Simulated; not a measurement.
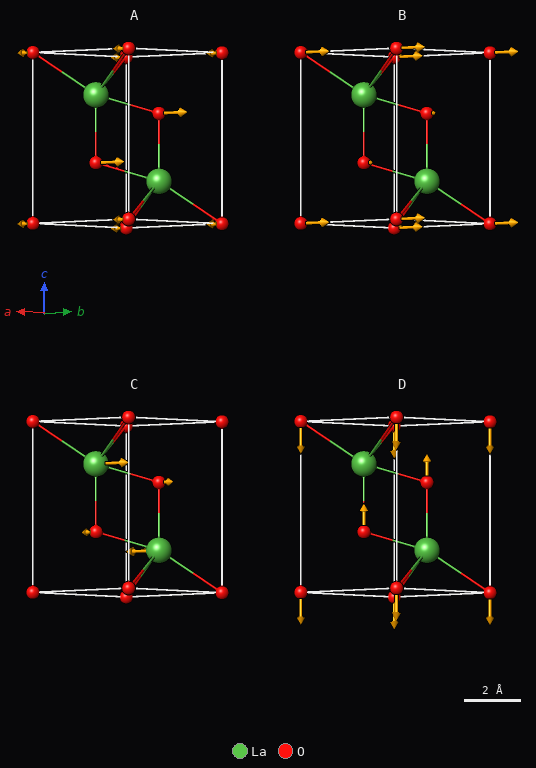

Four optical modes of solid La2O3 at the zone centre, in no order (one member of each degenerate set). The orange arrows are the displacements of the atoms (eigenvector over the root of the mass), of arbitrary overall length and sign. Style: ball-and-stick. Shown: the cell of the calculation, from a free direction.

Theory: DFT PBE, scalar-relativistic, plane waves, PAW. (plane-wave cutoff 420 eV; k-point mesh 6 × 6 × 4; occupations fixed; no spin polarisation)

Frequencies are those without the non-analytic (LO–TO) term.

Order them from the lowest to the highest frequency (imaginary ones first).

C (97 cm⁻¹), B (164 cm⁻¹), A (344 cm⁻¹), D (426 cm⁻¹). C, E_g: The O (1a) atoms stay at rest; all motion is along b; atoms of one kind move against one another, with no net shift of any sublattice; the kinetic energy is shared as La 98 %, O 2 %. B, E_u: The O (1a) and O (2d) sublattices move against the La sublattice, along b; the kinetic energy is shared as O 91 %, La 9 %. A, E_u: The O (2d) sublattice moves against the O (1a) and La sublattices, along b; it stretches short La–O bonds (2.37 Å); the kinetic energy is shared as O 94 %, La 6 %. D, A₂u: The La atoms hardly move; the O (1a) sublattice moves against the O (2d) sublattice, along c; it stretches the La–O bonds (2.46 Å); the kinetic energy is shared as O 99 %, La 1 %.

Time and hardware: the PBE phonon run behind this needed 4 min of wall time on one thread of Intel Xeon Platinum 8488C (Sapphire Rapids), with a peak memory of 0.87 GiB. Launch command: `dft run input.yaml --threads 1 --pin off --max-ram 2560MiB --backend cpu --events-out ev --progress --plain --runs-dir out`. The host was shared with other jobs. The program was a development build.
